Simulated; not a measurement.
# Calculations on AlRu

### Vibrations

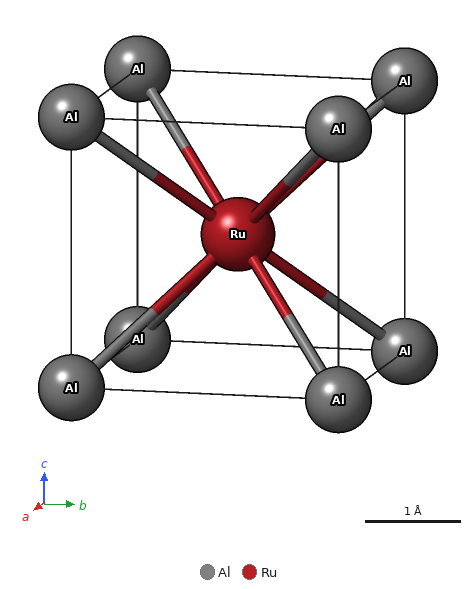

Phonons of crystalline AlRu relaxed at 22 GPa, space group Pm-3m (No. 221), at the zone centre. A ball-and-stick model of the cell of the calculation, seen slightly off an axis.

Method: DFT PBEsol, scalar-relativistic, plane waves, PAW.

The input:
```yaml
crystal:
  lattice:
    - [2.8958736107, 0.0, 0.0]
    - [0.0, 2.8958736107, 0.0]
    - [0.0, 0.0, 2.8958736107]
  atoms:
    - { symbol: Al, position: [0.0, 0.0, 0.0] }
    - { symbol: Ru, position: [0.5, 0.5, 0.5] }
basis:
  ecutwfc: 420
kpoints:
  mp_grid: { grid: [14, 14, 14] }
hamiltonian:
  xc: pbesol
scf:
  occupations: { method: fermi_dirac, width: 0.15 }
output:
  eigenvalues: true
phonons:
  method: dfpt
  eigenvectors: true
```

Run as
```bash
dft run input.yaml --threads 1 --pin off --max-ram 3072MiB --backend cpu --events-out ev --progress --plain --runs-dir out
```

The frequencies depend somewhat on the k-mesh and the smearing.

**List the optical modes.**

The calculation's cell holds 2 atoms, so there are 3 optical modes, in 1 level. The optical modes span T₁u. No level is unstable.

```
level  symmetry  frequency (cm⁻¹)         activity
    1       T₁u               373  infrared-active
```

In this calculation the crystal has no gap, so free carriers would screen its infrared response.

The modes drawn as arrows (one member of each degenerate set):

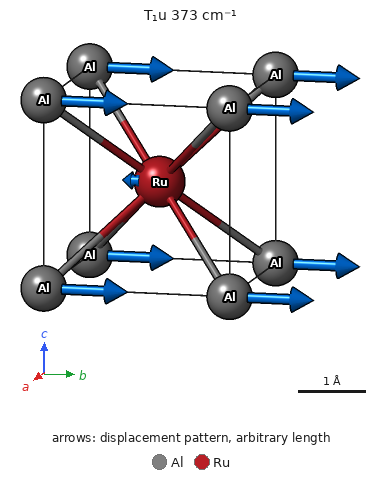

### One mode

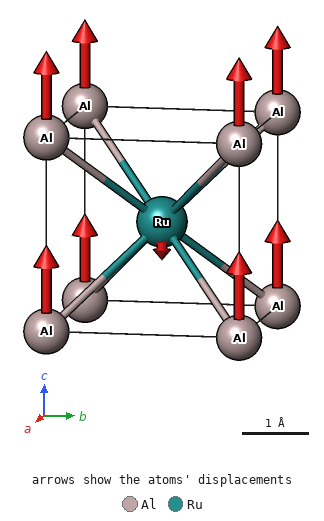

One vibrational mode of crystalline AlRu at 1.02 times its rest volume at the zone centre. Displacements are drawn as red arrows; their common scale and sign are arbitrary. The picture is a ball-and-stick view of the cell of the calculation, seen slightly off an axis.

Method: DFT PBEsol, scalar-relativistic, plane waves, PAW. Set-up: plane-wave cutoff 420 eV; k-point mesh 14 × 14 × 14; occupations fermi dirac; smearing width 0.15 eV; no spin polarisation.

The frequencies depend somewhat on the k-mesh and the smearing.

Give the symmetry, activity and frequency of this mode.

Answer. This is the T₁u mode (triply degenerate; one member of the set is drawn) at 307 cm⁻¹, the only optical level, infrared-active by symmetry. The Al sublattice moves against the Ru sublattice, along c; the kinetic energy is shared as Al 79 %, Ru 21 %. In this calculation the crystal has no gap, so free carriers would screen its infrared response.

### Softest mode

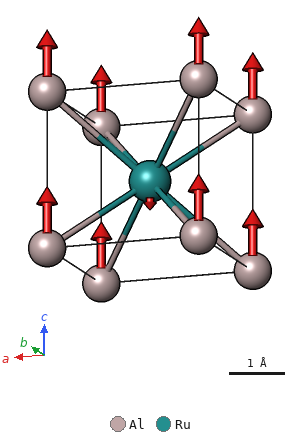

The lowest optical mode of crystalline AlRu relaxed at 5 GPa, space group Pm-3m (No. 221), at the zone centre. The red arrows give the relative displacements of the atoms. Style: ball-and-stick. Shown: the cell of the calculation, from a free direction.

These are results of an electronic-structure code, DFT PBEsol, scalar-relativistic, plane waves, PAW, not measurements. Set-up: plane-wave cutoff 420 eV; k-point mesh 14 × 14 × 14; occupations fermi dirac; smearing width 0.15 eV; target pressure 5 GPa; no spin polarisation.

The frequencies depend somewhat on the k-mesh and the smearing.

Question: Is this crystal at a minimum with respect to the drawn distortion?

Answer: Yes: this softest mode has a real frequency, and so have all others here. That speaks for this wave vector alone: the rest of the zone isn't judged here. This is the T₁u mode (triply degenerate; one member of the set is drawn) at 10.0 THz, the only optical level, infrared-active by symmetry. The Al sublattice moves against the Ru sublattice, along c; the kinetic energy is shared as Al 79 %, Ru 21 %. In this calculation the crystal has no gap, so free carriers would screen its infrared response.

### Softest mode

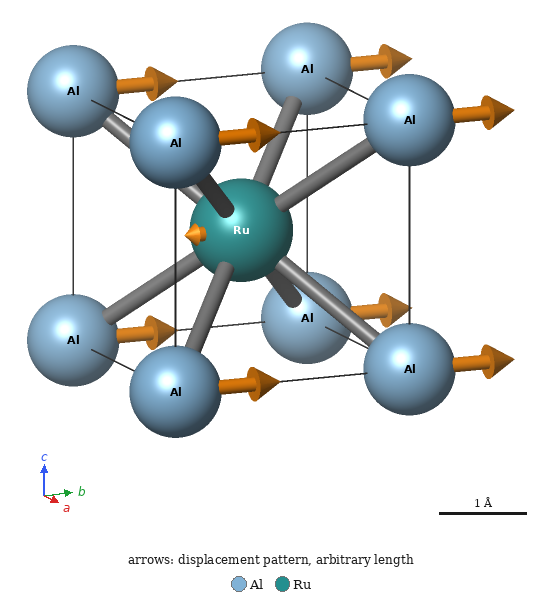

The lowest optical mode of crystalline AlRu at 0.98 times its rest volume, space group Pm-3m (No. 221), at the zone centre. The orange arrows are the displacements of the atoms (eigenvector over the root of the mass), of arbitrary overall length and sign. A ball-and-stick model of the cell of the calculation, seen slightly off an axis.

Level of theory: DFT PBEsol, scalar-relativistic, plane waves, PAW. (plane-wave cutoff 420 eV; k-point mesh 14 × 14 × 14; occupations fermi dirac; smearing width 0.15 eV; no spin polarisation)

The frequencies depend somewhat on the k-mesh and the smearing.

### Is the structure stable against all modes at this point?

Yes: this softest mode has a real frequency, and so have all others here. That speaks for this wave vector alone: the rest of the zone isn't judged here. This is the T₁u mode (triply degenerate; one member of the set is drawn) at 332 cm⁻¹, the only optical level, infrared-active by symmetry. The Al sublattice moves against the Ru sublattice, along b; the kinetic energy is shared as Al 79 %, Ru 21 %. In this calculation the crystal has no gap, so free carriers would screen its infrared response.

Run times: 4 timed runs behind this (PBEsol phonon) took 23 to 27 s of wall time each, on one thread of Intel Xeon Platinum 8259CL (Skylake/Cascade Lake). The hosts were shared, so the times are rough. The program was a development build.
